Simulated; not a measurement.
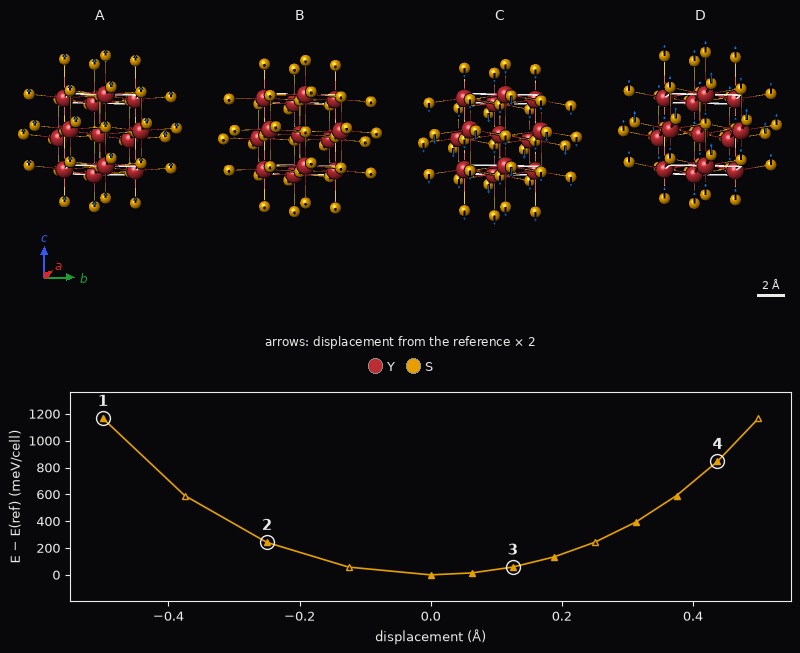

Energy scan for crystalline YS (Fm-3m), in which the whole S sublattice is shifted rigidly, towards the nearest copy of atom 1 (Y) at 2.744 Å, all else fixed. The frames are shuffled; the numbered points of the plot belong to them. Hollow markers are points alike by symmetry, not computed again. The picture is a ball-and-stick view of the conventional cell (4 times the calculation's cell), seen along the a axis, with a slight tilt. Blue arrows: displacements from the reference. Lengths and directions refer to the drawn axes.

The calculation used DFT PBEsol, scalar-relativistic, plane waves, PAW. (plane-wave cutoff 420 eV; k-point mesh 16 × 16 × 16; occupations gaussian; smearing width 0.15 eV; no spin polarisation). Energies (free energies at the smearing named) are counted from the cell as listed in its source, which wasn't relaxed.

### Match the frames to the points.

Point 1 is frame D (the displacement −0.50 Å, 1167 meV/cell); 2 is frame A (the displacement −0.25 Å, 242 meV/cell); 3 is frame B (the displacement 0.125 Å, 58 meV/cell); 4 is frame C (the displacement 0.4375 Å, 846 meV/cell). The lowest computed point lies at the displacement 0.00 Å (0 meV/cell). At the ends of the scan the energy is 1167 meV/cell (−0.50 Å) and 1167 meV/cell (0.50 Å). A fit over the points gives a curvature at zero of about 7.4 eV/Å² per cell. The well is symmetric. At the highest point the shortest interatomic distance is 2.24 Å, against 2.74 Å in the reference. The distortion takes the space group from Fm-3m to I4mm.

Time and hardware: 9 of the runs behind this (PBEsol single point; inputs of 2 atoms) took 5 to 21 s of wall time each (median 18 s), on one thread of Arm Neoverse V1. Launch command: `dft run input.yaml --threads 1 --pin off --max-ram 2560MiB --backend cpu --events-out ev --progress --plain --runs-dir out`. The hosts were shared, and the program was a development build.
